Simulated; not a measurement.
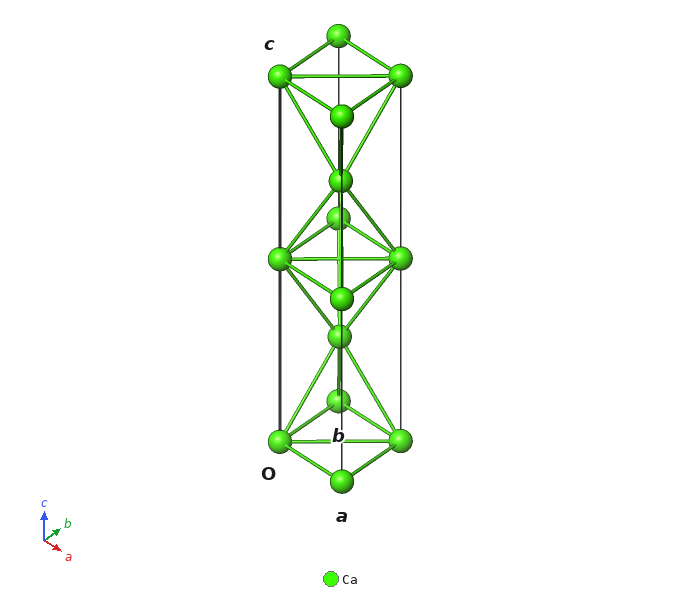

One unit cell is drawn above. Crystal: Ca, the geometry relaxed with DFT r2SCAN, scalar-relativistic, plane waves, PAW. Symmetry computed with spglib at a tolerance of 0.002 Å; standard conventional cell.

```
Ca
1.0
     3.93640    0.00000    0.00000
    -1.96820    3.40902    0.00000
     0.00000    0.00000   12.90059
Ca
4
Cartesian
  0.0000 0.0000 0.0000
  0.0000 2.2727 3.2251
  0.0000 0.0000 6.4503
  1.9682 1.1363 9.6754
```

### What is its point group?

6/mmm (D6h), order 24, hexagonal system: one sixfold axis, six twofold axes, seven mirror planes, an inversion centre.

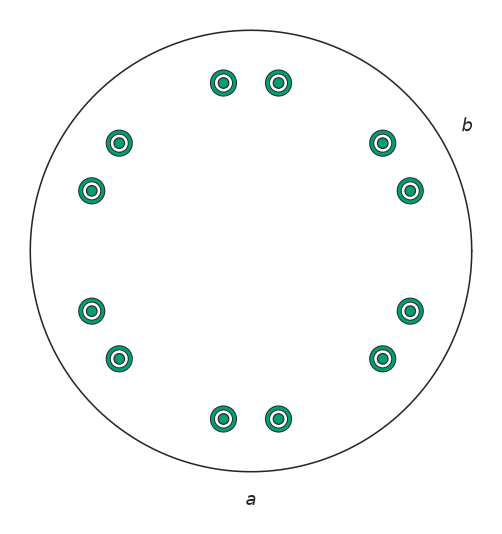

Stereographic projection: filled dots lie in the upper hemisphere, open rings in the lower. The poles are one general form. The c axis points at the viewer.

### What does this class allow?

Class 6/mmm is centrosymmetric, so neither piezoelectric nor pyroelectric; it is not chiral. Its Laue class is 6/mmm.

The r2SCAN cell relaxation behind this (4 atoms in its input) took 94 s of wall time on one thread (processor not recorded). The program was a development build.
